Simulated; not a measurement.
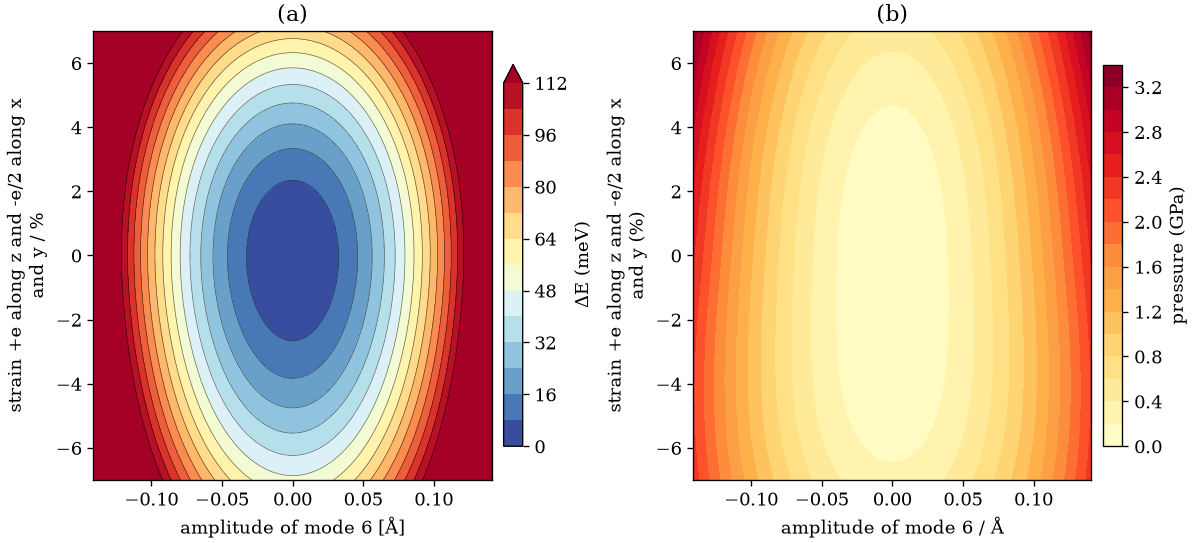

TiAl (P4/mmm, No. 123; 2 atoms in the cell). The energy is mapped over a normal mode and a strain (zone-centre modes of the 2-atom cell of this scan) (x along [1 0 0], y along [0 1 0], z along [0 0 1] of the conventional cell). First axis: amplitude of mode 6 (311 cm⁻¹), largest displacement in the unstrained cell. Second axis: strain +e along z and -e/2 along x and y. Nothing is relaxed (the pattern is fixed in fractional coordinates). The scan uses a 7 × 7 grid; 28 points were computed and 21 follow by symmetry. Points are written as (first, second). Energies are in meV per cell, from the lowest grid point. The calculation used an electronic-structure code, DFT PBEsol, scalar-relativistic, plane waves, PAW. Settings: cutoff 520 eV, k-mesh 16×16×12 in the order of the run's cell vectors, gaussian smearing 0.15 eV, no spin polarisation.

Panel (a) is the energy and panel (b) the computed pressure on the same grid.

In the figure: filled contours, one colour for all values above the top of the scale. Between grid points the surface is interpolated.

How does the pressure vary over the map, and what is it at the lowest grid point?

Answer. It runs from 0.01 GPa at (0.000 Å, 0.00 %) to 3.29 GPa at (−0.141 Å, 7.00 %). At the lowest grid point, (0.000 Å, 0.00 %), it is 0.01 GPa.

PAW datasets: the set soft_1.

The run behind this (2 atoms in its input) needed 12 min (wall time) on one thread of Arm Neoverse N1. Launch command: `dft run input.yaml --threads 1 --pin off --max-ram 2048MiB --backend cpu --events-out ev --progress --plain --runs-dir out`. The host was shared, so the time is rough. The program was a development build.
